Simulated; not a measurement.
## Two runs on Ni₂Si

System: Ni₂Si (P6₃/mmc, 6 atoms in the cell).
Method of run 1: DFT, PBE, dispersion d4, plane waves, PAW, no spin polarisation.

The structure derives from an entry of the Crystallography Open Database. Text and figures count atoms from 1; the logs count them from 0 in places.

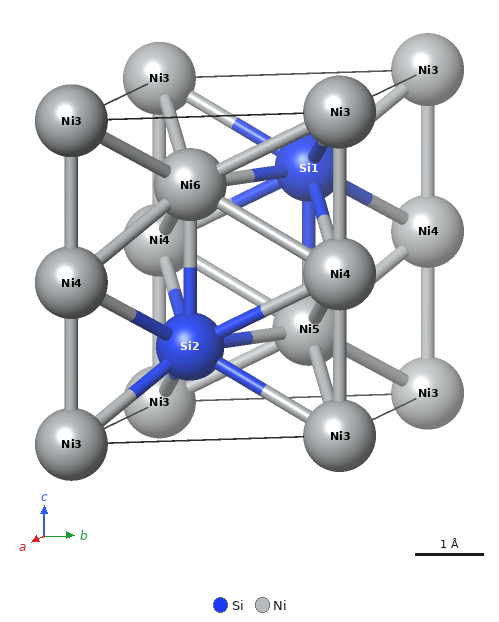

Fig. 1: The input geometry (ball-and-stick view of the cell of the calculation, seen slightly off an axis; atoms are numbered from 1 in the order of the input).

### The input, run 1
```yaml
crystal:
  lattice:
    - [4.0684033542, 0.0, 0.0]
    - [-2.0342016771, 3.5233406576, 0.0]
    - [0.0, 0.0, 4.8797269567]
  atoms:
    - { symbol: Si, position: [0.3333333333, 0.6666666667, 0.75] }
    - { symbol: Si, position: [0.6666666667, 0.3333333333, 0.25] }
    - { symbol: Ni, position: [0.0, 0.0, 0.0] }
    - { symbol: Ni, position: [0.0, 0.0, 0.5] }
    - { symbol: Ni, position: [0.3333333333, 0.6666666667, 0.25] }
    - { symbol: Ni, position: [0.6666666667, 0.3333333333, 0.75] }
basis:
  ecutwfc: 420
kpoints:
  mp_grid: { grid: [12, 12, 8] }
hamiltonian:
  xc: pbe
  dispersion: d4
scf:
  occupations: { method: gaussian, width: 0.1 }
  mixing: { algorithm: broyden, beta: 0.1, ndim: 4 }
output:
  forces: true
  eigenvalues: true
  stress: true
```

Command:
```bash
dft run input.yaml --threads 1 --pin off --max-ram 2560MiB --backend cpu --events-out ev --progress --plain --runs-dir out
```

Hardware: 1 thread of Intel Xeon @ 2.50GHz (Skylake/Cascade Lake), 192 GiB of memory available, shared host.

### Output, shortened to warnings, some set-up lines, iterations and results (run 1)
```
Basis set: ecut = 420 eV, 1373 PW (Γ), exchange–correlation on 60×60×72 points (8 copies of the dense FFT grid, shifted against one another)
Symmetry: 24 space group operations
k-points: 95 of 1152
Initial density: superposition of atomic densities (neutral atoms: chi_scale 0, normalization atom), corrected by the library's trained network
[...]
SCF iter   1: F=—  HF=-24636.034734 eV  |F-HF|=—  |Δ(HF+E_count)|=         —  Δρ=8.18e-3  dr2=3.60e-2  ethr=1.77e-3  ⟨swp⟩=5.8  Hψ=16552  notcnv=0  defer=7
SCF iter   2: F=—  HF=-24636.032674 eV  |F-HF|=—  |Δ(HF+E_count)|=   2.06e-3  Δρ=3.54e-3  dr2=6.04e-3  ethr=4.50e-5  ⟨swp⟩=2.0  Hψ=5651  notcnv=0  defer=27  κ⁻¹=1.0e0(r=1)
SCF iter   3: F=—  HF=-24636.032530 eV  |F-HF|=—  |Δ(HF+E_count)|=   1.43e-4  Δρ=2.41e-3  dr2=2.29e-3  ethr=7.55e-6  ⟨swp⟩=1.1  Hψ=4369  notcnv=0  defer=27  κ⁻¹=2.0e-3(r=2)
SCF iter   4: F=—  HF=-24636.032808 eV  |F-HF|=—  |Δ(HF+E_count)|=   2.77e-4  Δρ=1.72e-3  dr2=1.02e-3  ethr=2.86e-6  ⟨swp⟩=2.0  Hψ=6370  notcnv=0  defer=27  κ⁻¹=3.6e-5(r=3)
SCF iter   5: F=—  HF=-24636.033674 eV  |F-HF|=—  |Δ(HF+E_count)|=   8.66e-4  Δρ=4.09e-3  dr2=6.90e-3  ethr=1.28e-6  ⟨swp⟩=2.0  Hψ=6483  notcnv=0  defer=27  κ⁻¹=8.4e-6(r=4)
SCF iter   6: F=—  HF=-24636.032743 eV  |F-HF|=—  |Δ(HF+E_count)|=   9.31e-4  Δρ=5.78e-4  dr2=1.47e-4  ethr=1.28e-6  ⟨swp⟩=2.0  Hψ=7767  notcnv=0  defer=27  κ⁻¹=1.9e-6(r=4)
SCF iter   7: F=—  HF=-24636.032701 eV  |F-HF|=—  |Δ(HF+E_count)|=   4.18e-5  Δρ=1.19e-4  dr2=4.60e-6  ethr=1.84e-7  ⟨swp⟩=2.6  Hψ=7953  notcnv=0  defer=27  κ⁻¹=3.6e-4(r=4)
SCF iter   8: F=—  HF=-24636.032702 eV  |F-HF|=—  |Δ(HF+E_count)|=   5.40e-7  Δρ=1.44e-4  dr2=6.91e-6  ethr=5.75e-9  ⟨swp⟩=2.6  Hψ=7514  notcnv=0  defer=27  κ⁻¹=1.2e-5(r=4)
SCF iter   9: F=—  HF=-24636.032710 eV  |F-HF|=—  |Δ(HF+E_count)|=   8.69e-6  Δρ=7.44e-5  dr2=2.64e-6  ethr=5.75e-9  ⟨swp⟩=2.0  Hψ=6307  notcnv=0  defer=27  κ⁻¹=4.2e-5(r=4)
SCF iter  10: F=—  HF=-24636.032711 eV  |F-HF|=—  |Δ(HF+E_count)|=   7.37e-7  Δρ=3.01e-5  dr2=2.13e-7  ethr=3.30e-9  ⟨swp⟩=2.0  Hψ=7910  notcnv=0  defer=27  κ⁻¹=2.9e-4(r=4)
SCF iter  11: F=—  HF=-24636.032711 eV  |F-HF|=—  |Δ(HF+E_count)|=   1.15e-7  Δρ=2.99e-5  dr2=1.62e-7  ethr=1.25e-10  ⟨swp⟩=8.0  Hψ=18656  notcnv=0  κ⁻¹=4.0e-4(r=4)
SCF iter  12: F=-24636.032711 eV  HF=-24636.032711 eV  |F-HF|=1.67e-8  |Δ(HF+E_count)|=   6.60e-8  Δρ=7.62e-6  dr2=1.47e-8  ethr=1.25e-10  ⟨swp⟩=4.0  Hψ=20593  notcnv=0
SCF 1 converged in 12 iterations: F = -24636.032711 eV  dr2 = 1.47e-8
SCF converged after 12 iterations
Stability not checked: this state was not tested for a lower state beside it, because the mixer in use, unlike msr1, does not test its closes by its own steps (another_mixer; see scf.mixing.algorithm and scf.lower_state_search)
Free energy (F): -24636.032711 eV
Harris-Foulkes:  -24636.032711 eV  (|F-HF|=1.67e-8)
Internal energy: -24636.013740 eV  (E = F + TS)
E sigma→0 (E₀):  -24636.023226 eV
Entropy (-TS):   -0.018971 eV (-3.162 meV/atom)
Fermi energy:    15.865326 eV
--- Per-component energies (eV) ---
  E_band       = -1231.836843
  E_kinetic    = 1219.391644
  E_local      = -16363.826336  (includes V_loc(G=0)·N_el)
  E_nonlocal   = 2600.739132
  E_hartree    = 6986.387551
  E_xc         = -451.497054
  E_vxc        = -533.718233  (∫ρ·V_xc dr)
  E_paw        = -7555.423711  (= ΣΔE_a)
  E_vpaw       = -2127.200529  (= ΣTr[D̂ρ^β])
  E_aug_tail   = 0.002087  (compensation charges beyond the density's cutoff)
  E_ewald      = -11068.979559
  E_disp       = -2.807494  (pairwise vdW)
  E_smearing   = -0.018971  (= −TS)
  E_closure    = 0.000000  (closes the sum)
  Σ components = -24636.032711   (vs F -24636.032711, Δ=0.00e0)
--- Forces (eV/Å), atoms counted from 1 ---
  atom   1  Si     0.00000000     0.00000000     0.00000000
  atom   2  Si    -0.00000000    -0.00000000     0.00000000
  atom   3  Ni    -0.00000000    -0.00000000    -0.00000000
  atom   4  Ni    -0.00000000     0.00000000     0.00000000
  atom   5  Ni     0.00000000     0.00000000     0.00000000
  atom   6  Ni    -0.00000000    -0.00000000     0.00000000
  max |Σ_I F_I| component: 9.25e-18 eV/Å
--- Stress (GPa, compression-positive) ---
      -21.382955       0.000000       0.000000
        0.000000     -21.382955       0.000000
        0.000000       0.000000      -5.830210
  P = ⅓ Tr σ = -16.1987 GPa (-161.987 kbar)
```

The input of run 2 differs as follows (lines with − go, lines with + come):
```diff
-    - [4.0684033542, 0.0, 0.0]
-    - [-2.0342016771, 3.5233406576, 0.0]
-    - [0.0, 0.0, 4.8797269567]
+    - [3.9119263022, 0.0, 0.0]
+    - [-1.9559631511, 3.3878275554, 0.0]
+    - [0.0, 0.0, 4.991452221]
-  dispersion: d4
-  mixing: { algorithm: broyden, beta: 0.1, ndim: 4 }
```

How does run 2 compare with run 1?

The total energies belong to different models, so their difference says nothing on which is more stable or more accurate. The pressure goes from −16.20 to 0.00 GPa. The volume per atom goes from 11.66 to 11.03 Å³. The SCF takes 7 iterations against 12. The plane waves at Γ go from 1373 to 1289. On the same kind of shared host run 2 took about 0.54 times as long.

### Output, shortened to warnings, some set-up lines, iterations and results (run 2)
```
Basis set: ecut = 420 eV, 1289 PW (Γ), exchange–correlation on 54×54×72 points (8 copies of the dense FFT grid, shifted against one another)
Symmetry: 24 space group operations
k-points: 95 of 1152
Initial density: superposition of atomic densities (neutral atoms: chi_scale 0, normalization atom), corrected by the library's trained network
[...]
SCF iter   1: F=—  HF=-24633.503172 eV  |F-HF|=—  |Δ(HF+E_count)|=         —  Δρ=1.02e-2  dr2=4.79e-2  ethr=1.77e-3  ⟨swp⟩=5.8  Hψ=16618  notcnv=0  defer=2
SCF iter   2: F=—  HF=-24633.500537 eV  |F-HF|=—  |Δ(HF+E_count)|=   2.64e-3  Δρ=3.51e-3  dr2=5.92e-3  ethr=5.99e-5  ⟨swp⟩=1.9  Hψ=5570  notcnv=0  defer=14
SCF iter   3: F=—  HF=-24633.500326 eV  |F-HF|=—  |Δ(HF+E_count)|=   2.11e-4  Δρ=8.55e-4  dr2=4.57e-4  ethr=7.40e-6  ⟨swp⟩=1.4  Hψ=4409  notcnv=0  defer=14
SCF iter   4: F=—  HF=-24633.500322 eV  |F-HF|=—  |Δ(HF+E_count)|=   4.19e-6  Δρ=2.70e-4  dr2=3.74e-5  ethr=5.72e-7  ⟨swp⟩=2.4  Hψ=7233  notcnv=0  defer=14
SCF iter   5: F=—  HF=-24633.500360 eV  |F-HF|=—  |Δ(HF+E_count)|=   3.83e-5  Δρ=2.07e-4  dr2=2.02e-5  ethr=4.68e-8  ⟨swp⟩=2.0  Hψ=7105  notcnv=0  defer=14
SCF iter   6: F=—  HF=-24633.500356 eV  |F-HF|=—  |Δ(HF+E_count)|=   3.34e-6  Δρ=3.58e-5  dr2=5.44e-7  ethr=2.52e-8  ⟨swp⟩=2.0  Hψ=6033  notcnv=0  defer=14
SCF iter   7: F=-24633.500357 eV  HF=-24633.500357 eV  |F-HF|=8.25e-9  |Δ(HF+E_count)|=   4.72e-8  Δρ=6.34e-6  dr2=1.48e-8  ethr=1.25e-10  ⟨swp⟩=8.2  Hψ=20345  notcnv=0
SCF 1 converged in 7 iterations: F = -24633.500357 eV  dr2 = 1.48e-8
SCF converged after 7 iterations
Free energy (F): -24633.500357 eV
Harris-Foulkes:  -24633.500357 eV  (|F-HF|=8.25e-9)
Internal energy: -24633.482072 eV  (E = F + TS)
E sigma→0 (E₀):  -24633.491214 eV
Entropy (-TS):   -0.018284 eV (-3.047 meV/atom)
Fermi energy:    16.994943 eV
--- Per-component energies (eV) ---
  E_band       = -1155.893865
  E_kinetic    = 1226.928743
  E_local      = -16004.028880  (includes V_loc(G=0)·N_el)
  E_nonlocal   = 2598.722906
  E_hartree    = 6842.091008
  E_xc         = -455.142451
  E_vxc        = -538.602295  (∫ρ·V_xc dr)
  E_paw        = -7553.378620  (= ΣΔE_a)
  E_vpaw       = -2123.092882  (= ΣTr[D̂ρ^β])
  E_aug_tail   = 0.002056  (compensation charges beyond the density's cutoff)
  E_ewald      = -11288.676835
  E_smearing   = -0.018284  (= −TS)
  E_closure    = -0.000000  (closes the sum)
  Σ components = -24633.500357   (vs F -24633.500357, Δ=0.00e0)
--- Forces (eV/Å), atoms counted from 1 ---
  atom   1  Si     0.00000000    -0.00000000     0.00000000
  atom   2  Si     0.00000000     0.00000000     0.00000000
  atom   3  Ni     0.00000000     0.00000000     0.00000000
  atom   4  Ni     0.00000000    -0.00000000     0.00000000
  atom   5  Ni    -0.00000000    -0.00000000     0.00000000
  atom   6  Ni     0.00000000     0.00000000     0.00000000
  max |Σ_I F_I| component: 6.01e-17 eV/Å
--- Stress (GPa, compression-positive) ---
       -0.000448       0.000000       0.000000
        0.000000      -0.000448       0.000000
        0.000000       0.000000      -0.008001
  P = ⅓ Tr σ = -0.0030 GPa (-0.030 kbar)
```

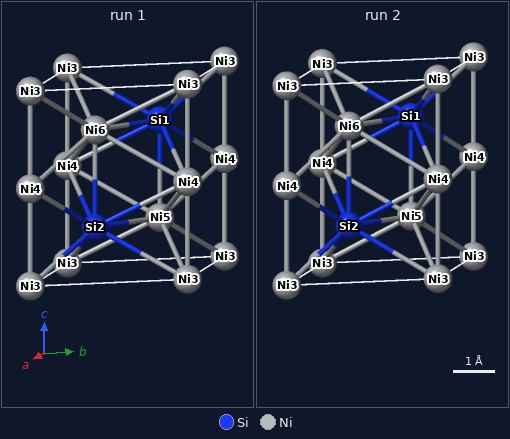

Fig. 2: The two input geometries at one scale (ball-and-stick view of the cell of the calculation, seen slightly off an axis). No atom moves by more than 0.005 Å relative to the cell. The volume changes by −5.4 %, with a = b 4.068 → 3.912 Å (−3.8 %), c 4.880 → 4.991 Å (+2.3 %). Among the contacts that change: Si1–Ni6 2.349 → 2.259 Å, Si1–Ni3 2.647 → 2.580 Å, Ni3–Ni5 2.647 → 2.580 Å, Si1–Ni5 2.440 → 2.496 Å.

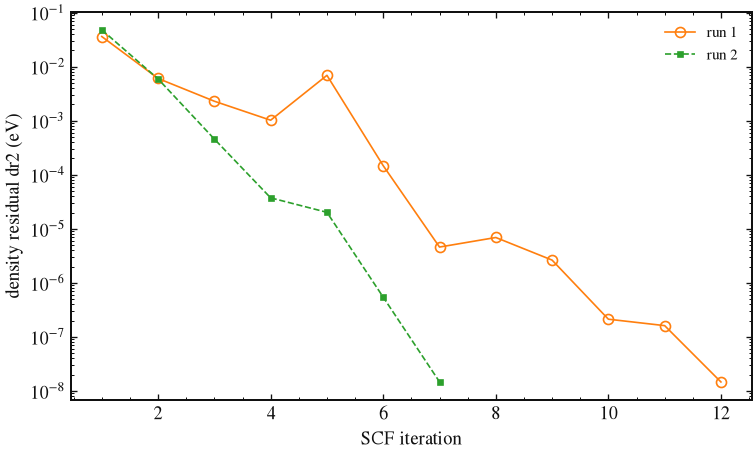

Fig. 3: Convergence of the two runs: density residual dr2 against the SCF iteration. Run 1 takes 12 iterations in all, and run 2 takes 7.

### The two runs side by side

```tsv
quantity	run 1	run 2
outcome	converged	converged
free energy per atom (eV)	−4106.0055	−4105.5834
energy per atom, smearing taken to zero (eV)	−4106.0039	−4105.5819
gap on the mesh (eV)	0.00	0.00
pressure (GPa)	−16.20	0.00
volume per atom (Å³)	11.66	11.03
largest force (eV/Å)	0.000	0.000
SCF iterations	12	7
irreducible k-points	95	95
plane waves at Γ	1373	1289
wall time (shared host)	30 s	16 s
```

For both runs: The run has no spin polarisation, so a magnetic state may lie lower.
